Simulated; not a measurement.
## Mending a single-point calculation on Fe

System: Fe (1 atom in the cell).
Method of the first run: DFT, r2SCAN, plane waves, PAW, spin-polarised.

The structure derives from an entry of the Crystallography Open Database. Some settings of this run were made unusual or wrong on purpose. Text and figures count atoms from 1; the logs count them from 0 in places.

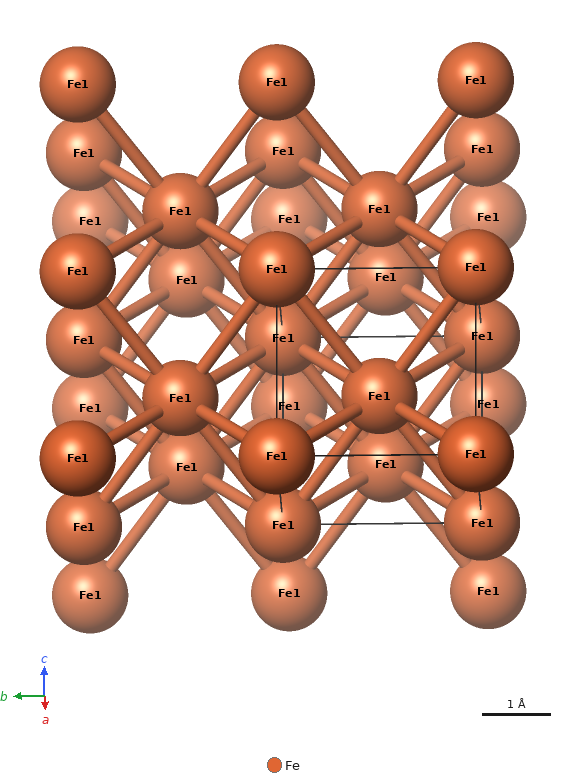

**Figure 1.** The structure as given in the input (ball-and-stick view of the cell 2 times as large as that of the calculation, set on its symmetry axes, repeated 2 × 2 × 2, seen at an oblique angle; atoms are numbered from 1 in the order of the input). An atom can appear more than once, as a periodic image. Near neighbours in the periodic cell (some may lie outside the picture): Fe has 8 Fe at 2.55 Å.

### Input file, the first run
```yaml
crystal:
  lattice:
    - [-1.47, 1.47, 1.47]
    - [1.47, -1.47, 1.47]
    - [1.47, 1.47, -1.47]
  atoms:
    - { symbol: Fe, position: [0.0, 0.0, 0.0], spin: 4.0 }
magnetization:
  spin_polarized: true
hamiltonian:
  xc: r2scan
  pseudopotentials: { kind: paw }
basis:
  ecutwfc: 500
kpoints:
  mp_grid: { grid: [1, 1, 1] }
scf:
  occupations: { method: fermi_dirac, width: 0.05 }
  lower_state_search: "off"
  algorithm: density_mixing
  max_iter: 80
  mixing: {}
output:
  forces: true
  stress: true
```

Launched with:
```bash
dft run input.yaml --threads 2 --pin off --max-ram 5120MiB --backend cpu --events-out ev --progress --plain --runs-dir out
```

Hardware: 2 threads of Intel Xeon (Granite Rapids), 32 GiB of memory available, shared host.

### Output, shortened to warnings, some set-up lines, iterations and results (the first run)
```
Basis set: ecut = 500 eV, 321 PW (Γ), exchange–correlation on 80×80×80 points (64 copies of the dense FFT grid, shifted against one another)
Symmetry: 48 space group operations
k-points: 1
Initial density: superposition of atomic densities (chi_scale 0.1, normalization cell)
[...]
SCF iter   1: F=-4495.072020 eV  HF=-4494.602225 eV  |F-HF|=4.70e-1  |Δ(HF+E_count)|=         —  Δρ=4.39e-2 (↑2.93e-2 ↓4.39e-2)  dr2=4.88e-2  dr2_τ=8.38e-3  dr2_m=1.15e-1  …
SCF iter   2: F=-4495.090608 eV  HF=-4494.879443 eV  |F-HF|=2.11e-1  |Δ(HF+E_count)|=   2.77e-1  Δρ=1.66e-2 (↑1.66e-2 ↓1.43e-2)  dr2=2.63e-2  dr2_τ=6.18e-4  dr2_m=2.46e-3  …
SCF iter   3: F=-4495.096833 eV  HF=-4494.997226 eV  |F-HF|=9.96e-2  |Δ(HF+E_count)|=   1.18e-1  Δρ=1.10e-2 (↑1.10e-2 ↓1.07e-2)  dr2=1.44e-2  dr2_τ=2.29e-4  dr2_m=4.00e-5  …
SCF iter   4: F=-4495.101981 eV  HF=-4495.098798 eV  |F-HF|=3.18e-3  |Δ(HF+E_count)|=   1.02e-1  Δρ=2.57e-3 (↑2.43e-3 ↓2.57e-3)  dr2=1.11e-3  dr2_τ=5.82e-5  dr2_m=1.11e-5  …
SCF iter   5: F=-4495.102248 eV  HF=-4495.102211 eV  |F-HF|=3.77e-5  |Δ(HF+E_count)|=   3.41e-3  Δρ=7.10e-4 (↑5.92e-4 ↓7.10e-4)  dr2=1.21e-4  dr2_τ=7.83e-6  dr2_m=9.41e-7  …
SCF iter   6: F=-4495.102276 eV  HF=-4495.102252 eV  |F-HF|=2.45e-5  |Δ(HF+E_count)|=   4.10e-5  Δρ=2.61e-4 (↑2.37e-4 ↓2.61e-4)  dr2=7.36e-6  dr2_τ=8.22e-7  dr2_m=1.97e-7  …
SCF iter   7: F=-4495.102275 eV  HF=-4495.102267 eV  |F-HF|=8.09e-6  |Δ(HF+E_count)|=   1.55e-5  Δρ=1.44e-4 (↑1.44e-4 ↓1.41e-4)  dr2=1.74e-6  dr2_τ=2.42e-7  dr2_m=5.51e-8  …
SCF iter   8: F=-4495.102276 eV  HF=-4495.102276 eV  |F-HF|=3.97e-7  |Δ(HF+E_count)|=   8.56e-6  Δρ=2.81e-5 (↑2.05e-5 ↓2.81e-5)  dr2=4.10e-8  dr2_τ=9.23e-9  dr2_m=5.91e-9  …
SCF iter   9: F=-4495.102276 eV  HF=-4495.102276 eV  |F-HF|=7.03e-8  |Δ(HF+E_count)|=   3.37e-7  Δρ=1.18e-5 (↑1.18e-5 ↓9.08e-6)  dr2=1.53e-8  dr2_τ=1.12e-9  dr2_m=7.06e-10  …
SCF iter  10: F=-4495.102276 eV  HF=-4495.102276 eV  |F-HF|=2.02e-8  |Δ(HF+E_count)|=   5.56e-8  Δρ=6.32e-6 (↑6.32e-6 ↓5.29e-6)  dr2=5.72e-9  dr2_τ=3.57e-10  dr2_m=1.72e-10  …
SCF 1 converged in 10 iterations: F = -4495.102276 eV  dr2 = 5.72e-9
this state was not tested for a lower state beside it, because the mixer in use, unlike msr1, does not test its closes by its own steps (another_mixer; see scf.mixing.algorithm and scf.lower_state_search)
SCF converged after 10 iterations
Magnetization: 4.0000 μB (10.0000 up, 6.0000 down)
Absolute magnetization: 4.0033 μB (∫|ρ↑−ρ↓|, with the PAW one-centre terms)
Spin contamination: 0.0030 ħ² per cell (⟨S²⟩ above its minimum at these occupations)
Per-site moments (μB) at R_I (Å): [(3.8422622826281065, 1.050272308439578)]
Free energy (F): -4495.102276 eV
Harris-Foulkes:  -4495.102276 eV  (|F-HF|=2.02e-8)
Internal energy: -4495.006799 eV  (E = F + TS)
E sigma→0 (E₀):  -4495.054538 eV
Entropy (-TS):   -0.095477 eV (-95.477 meV/atom)
Fermi energy:    17.206009 eV
--- Per-component energies (eV) ---
  E_band       = -276.773327
  E_kinetic    = 340.864445
  E_local      = -2216.049748  (includes V_loc(G=0)·N_el)
  E_nonlocal   = 234.310276
  E_hartree    = 931.024774
  E_xc         = -112.869776
  E_vxc        = -167.251966  (∫ρ·V_xc dr)
  E_paw        = -1390.477159  (= ΣΔE_a)
  E_vpaw       = -342.621053  (= ΣTr[D̂ρ^β])
  E_aug_tail   = 0.000255  (compensation charges beyond the density's cutoff)
  E_vtau       = 11.921019  (kinetic-family band-sum trace: ∫τ·v_τ [+ j·A + Jᵃ·Aᵃ] dr)
  E_ewald      = -2281.520391
  E_core_change = -0.289475  (= ΣΔE_core)
  E_smearing   = -0.095477  (= −TS)
  E_closure    = -0.000000  (closes the sum)
  Σ components = -4495.102276   (vs F -4495.102276, Δ=0.00e0)
--- Forces (eV/Å), atoms counted from 1 ---
  atom   1  Fe    -0.00000000     0.00000000    -0.00000000
  max |Σ_I F_I| component: 2.63e-29 eV/Å
--- Stress (GPa, compression-positive) ---
       -3.173311       0.000000       0.000000
       -0.000000      -3.173311       0.000000
       -0.000000       0.000000      -3.173311
  P = ⅓ Tr σ = -3.1733 GPa (-31.733 kbar)
```

> What should be changed in this input?

Some settings of this run were drawn to be unusual or wrong. It converged; results that depend on the unusual settings are not reference values. Warnings of the run: no lower state was ruled out.

A run of the same system that converges differs from this input as follows (lines with − go, lines with + come):
```diff
-  mp_grid: { grid: [1, 1, 1] }
+  mp_grid: { grid: [14, 14, 14] }
-  mixing: {}
+  mixing: { algorithm: broyden, ndim: 8, beta: 0.1, preconditioner: none }
```

### Output, shortened to warnings, some set-up lines, iterations and results (the second run)
```
Basis set: ecut = 500 eV, 321 PW (Γ), exchange–correlation on 80×80×80 points (64 copies of the dense FFT grid, shifted against one another)
Symmetry: 48 space group operations
k-points: 104 of 2744
Initial density: superposition of atomic densities (chi_scale 0.1, normalization cell)
[...]
SCF iter   1: F=-4485.637114 eV  HF=-4485.467222 eV  |F-HF|=1.70e-1  |Δ(HF+E_count)|=         —  Δρ=6.95e-2 (↑6.95e-2 ↓3.95e-2)  dr2=2.21e-1  dr2_τ=1.39e-2  dr2_m=3.00e-1  …
SCF iter   2: F=-4485.780570 eV  HF=-4485.612593 eV  |F-HF|=1.68e-1  |Δ(HF+E_count)|=   1.45e-1  Δρ=4.76e-2 (↑4.76e-2 ↓3.09e-2)  dr2=7.68e-2  dr2_τ=1.76e-3  dr2_m=1.61e-1  …
SCF iter   3: F=-4485.845387 eV  HF=-4485.745587 eV  |F-HF|=9.98e-2  |Δ(HF+E_count)|=   1.33e-1  Δρ=9.72e-3 (↑6.82e-3 ↓9.72e-3)  dr2=5.25e-3  dr2_τ=5.62e-4  dr2_m=3.97e-3  …
SCF iter   4: F=-4485.847579 eV  HF=-4485.769769 eV  |F-HF|=7.78e-2  |Δ(HF+E_count)|=   2.42e-2  Δρ=8.43e-3 (↑6.00e-3 ↓8.43e-3)  dr2=4.26e-3  dr2_τ=3.04e-4  dr2_m=2.59e-3  …
SCF iter   5: F=-4485.853872 eV  HF=-4485.821855 eV  |F-HF|=3.20e-2  |Δ(HF+E_count)|=   5.21e-2  Δρ=4.66e-3 (↑3.93e-3 ↓4.66e-3)  dr2=1.89e-3  dr2_τ=1.38e-4  dr2_m=1.28e-4  …
[... 6 lines ...]
SCF iter  12: F=-4485.861037 eV  HF=-4485.861032 eV  |F-HF|=4.78e-6  |Δ(HF+E_count)|=   2.75e-6  Δρ=1.12e-4 (↑8.35e-5 ↓1.12e-4)  dr2=2.95e-6  dr2_τ=5.40e-8  dr2_m=1.53e-7  …
SCF iter  13: F=-4485.861037 eV  HF=-4485.861035 eV  |F-HF|=2.45e-6  |Δ(HF+E_count)|=   3.11e-6  Δρ=7.49e-5 (↑7.49e-5 ↓4.50e-5)  dr2=3.95e-7  dr2_τ=2.29e-8  dr2_m=2.37e-7  …
SCF iter  14: F=-4485.861038 eV  HF=-4485.861038 eV  |F-HF|=1.84e-7  |Δ(HF+E_count)|=   3.08e-6  Δρ=4.05e-5 (↑2.54e-5 ↓4.05e-5)  dr2=1.05e-7  dr2_τ=7.59e-9  dr2_m=9.24e-8  …
SCF iter  15: F=-4485.861038 eV  HF=-4485.861038 eV  |F-HF|=3.64e-8  |Δ(HF+E_count)|=   7.96e-8  Δρ=1.02e-5 (↑1.02e-5 ↓9.83e-6)  dr2=8.47e-10  dr2_τ=3.70e-10  dr2_m=1.09e-8  …
SCF 1 converged in 15 iterations: F = -4485.861038 eV  dr2 = 8.47e-10
this state was not tested for a lower state beside it, because the mixer in use, unlike msr1, does not test its closes by its own steps (another_mixer; see scf.mixing.algorithm and scf.lower_state_search)
SCF converged after 15 iterations
Magnetization: 2.7516 μB (9.3758 up, 6.6242 down)
Absolute magnetization: 3.1086 μB (∫|ρ↑−ρ↓|, with the PAW one-centre terms)
Spin contamination: 0.1389 ħ² per cell (⟨S²⟩ above its minimum at these occupations)
Per-site moments (μB) at R_I (Å): [(2.921471738557506, 1.050272308439578)]
Free energy (F): -4485.861038 eV
Harris-Foulkes:  -4485.861038 eV  (|F-HF|=3.64e-8)
Internal energy: -4485.855006 eV  (E = F + TS)
E sigma→0 (E₀):  -4485.858022 eV
Entropy (-TS):   -0.006032 eV (-6.032 meV/atom)
Fermi energy:    16.272738 eV
--- Per-component energies (eV) ---
  E_band       = -269.531863
  E_kinetic    = 346.169029
  E_local      = -2202.425611  (includes V_loc(G=0)·N_el)
  E_nonlocal   = 224.227270
  E_hartree    = 919.672491
  E_xc         = -112.036750
  E_vxc        = -166.286753  (∫ρ·V_xc dr)
  E_paw        = -1379.651824  (= ΣΔE_a)
  E_vpaw       = -322.528038  (= ΣTr[D̂ρ^β])
  E_aug_tail   = 0.000255  (compensation charges beyond the density's cutoff)
  E_vtau       = 11.967799  (kinetic-family band-sum trace: ∫τ·v_τ [+ j·A + Jᵃ·Aᵃ] dr)
  E_ewald      = -2281.520391
  E_core_change = -0.289475  (= ΣΔE_core)
  E_smearing   = -0.006032  (= −TS)
  E_closure    = 0.000000  (closes the sum)
  Σ components = -4485.861038   (vs F -4485.861038, Δ=0.00e0)
--- Forces (eV/Å), atoms counted from 1 ---
  atom   1  Fe    -0.00000000    -0.00000000     0.00000000
  max |Σ_I F_I| component: 8.22e-32 eV/Å
--- Stress (GPa, compression-positive) ---
      -10.802836      -0.000000      -0.000000
        0.000000     -10.802836      -0.000000
        0.000000       0.000000     -10.802836
  P = ⅓ Tr σ = -10.8028 GPa (-108.028 kbar)
```

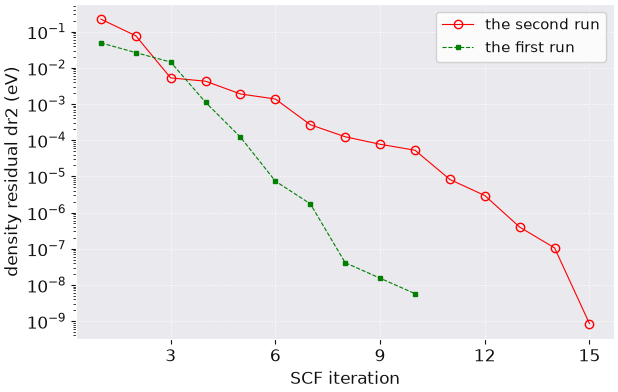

**Figure 2.** Convergence of the two runs: density residual dr2 against the SCF iteration. The second run takes 15 iterations in all, and the first run takes 10.

### The two runs side by side

```tsv
quantity	the first run	the second run
outcome	converged	converged
free energy per atom (eV)	−4495.1023	−4485.8610
energy per atom, smearing taken to zero (eV)	−4495.0545	−4485.8580
net moment of the cell (μB)	4.00	2.75
absolute moment of the cell (μB)	4.00	3.11
pressure (GPa)	−3.17	−10.80
largest force (eV/Å)	0.000	0.000
SCF iterations	10	15
irreducible k-points	1	104
plane waves at Γ	321	321
```

The free energy of the second run is 9241.2 meV per atom higher, which comes mainly from the change of mesh; a solver setting shouldn't move a converged energy. The net moment of the cell goes from 4.00 to 2.75 μB. The pressure goes from −3.17 to −10.80 GPa. The SCF takes 15 iterations against 10. The irreducible k-points go from 1 to 104.

Notes on the second run: Warnings of the run: no lower state was ruled out. The cell is under a tension of 10.8 GPa at this level, so it is not at its volume of zero pressure.

Timing: of two timed runs behind this, the shorter took 0.47 s of wall time and the longer 2.1 s, on 2 threads of Intel Xeon 6975P-C (Granite Rapids). The machines were shared, so the times are rough. The program was a development build.
